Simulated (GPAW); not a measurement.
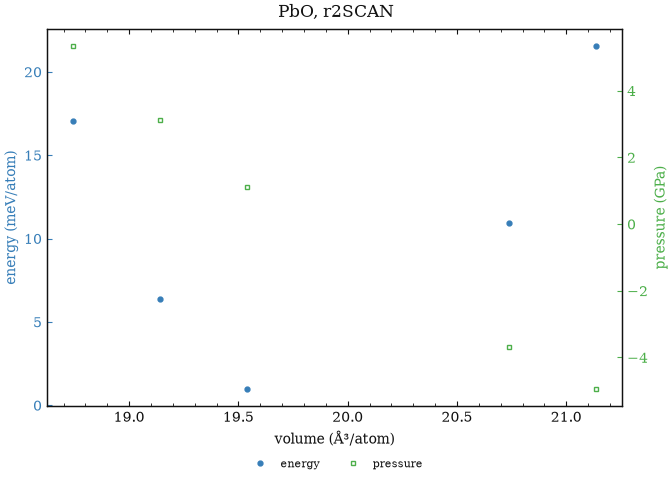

The picture above shows the energy and pressure against volume for PbO, space group P4/nmm (No. 129).

Cell as given: a = 3.990 Å, b = 3.990 Å, c = 5.010 Å, α = 90.00°, β = 90.00°, γ = 90.00°; 4 atoms.

How it was computed, with GPAW 26.7.0: PAW DFT in plane waves, on a grid or in atomic orbitals, no spin polarisation; energies at scaled volumes of the given cell, shape and fractions fixed, counted from the fit's minimum, third-order Birch-Murnaghan fit. Level: r2SCAN.

```tsv
setting	value
k mesh	5×5×4
occupations	Fermi–Dirac
smearing width	0.05 eV
potentials	GPAW PAW data sets (gpaw data 1.2.1)
wave cutoff	800 eV
program settings	basis pw
```

The points at volume 19.94 Å³/atom and 20.34 Å³/atom are left out of the plot. What values does the calculation give there?

```tsv
volume (Å³/atom)	energy (meV/atom)	pressure (GPa)
19.94	0.25	-0.67
20.34	3.73	-2.26
```

Limits of the calculation: spin-orbit coupling left out, heavy elements; the atomic fractions, and in a volume scan the shape, are frozen while scaling, which makes layered, chain and framework solids too stiff.

Time and hardware: the r2SCAN equation of state behind this (4 atoms in its input) took 2.8 min on 4 MPI ranks of Intel Xeon 6975P-C (Granite Rapids). The host was shared, so the time is rough.
